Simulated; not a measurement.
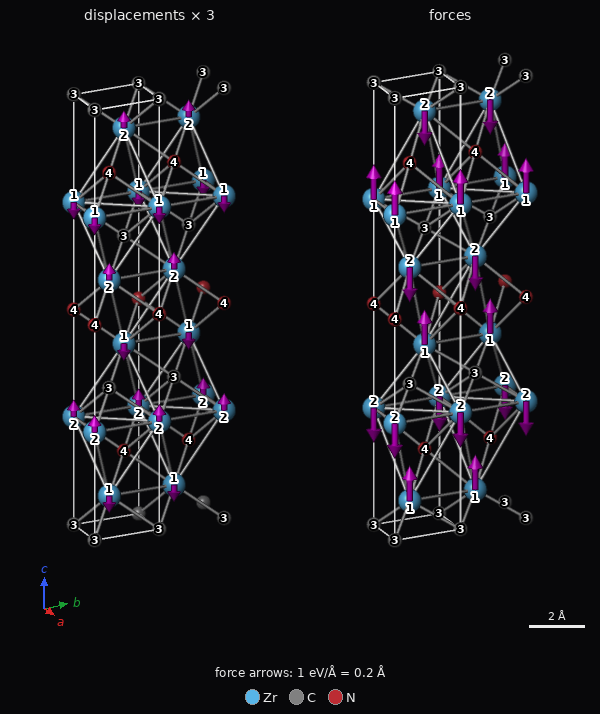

Left: a symmetric starting cell of Zr$_{2}$CN, with purple arrows for the displacements applied to it (without the part that the change of the cell carries along). Right: the displaced structure with the computed forces. Besides, the cell is strained by +2.8 % along c and +1.3 % across it (volume +5.4 %). The picture is a ball-and-stick view of the conventional cell (3 times the calculation's cell), repeated 1 × 2 × 1 with one cell outlined, seen slightly off an axis. Lengths and directions refer to the drawn axes.

Computed with DFT PBE, scalar-relativistic, plane waves, PAW. Set-up: plane-wave cutoff 420 eV; k-point mesh 15 × 15 × 15; occupations gaussian; smearing width 0.1 eV; no spin polarisation.

> How do the forces relate to the distortion?

The Zr atoms are displaced by 0.22 Å relative to the cell: Zr1 0.22 Å along −c. No relaxation follows. The starting cell wasn't computed here and needn't be at equilibrium, so pressure and forces aren't due to the change alone. Among the bonded contacts that change: Zr–Zr 3.315 → 3.758 Å, Zr–Zr 3.266 → 2.994 Å, N–Zr 2.335 → 2.511 Å, C–Zr 2.318 → 2.240 Å. The space group stays R-3m (No. 166). The pressure is 1.0 GPa (not all of it need come from the change, since the unchanged cell can be under pressure at this level too). The principal stresses (compression positive) are 2.0 GPa along c and 0.5 GPa across it. The largest forces, 6.6 eV/Å, act on Zr1 and Zr2; on Zr1 it points along +c. The forces point straight back along the displacements (cosine −1.00).

Cost: the PBE single point behind this (4 atoms in its input) took 16 s of wall time on one thread (processor not recorded). The command was `dft run input.yaml --threads 1 --pin off --max-ram 1331MiB --backend cpu --events-out ev --progress --plain --runs-dir out`. The program was a development build.
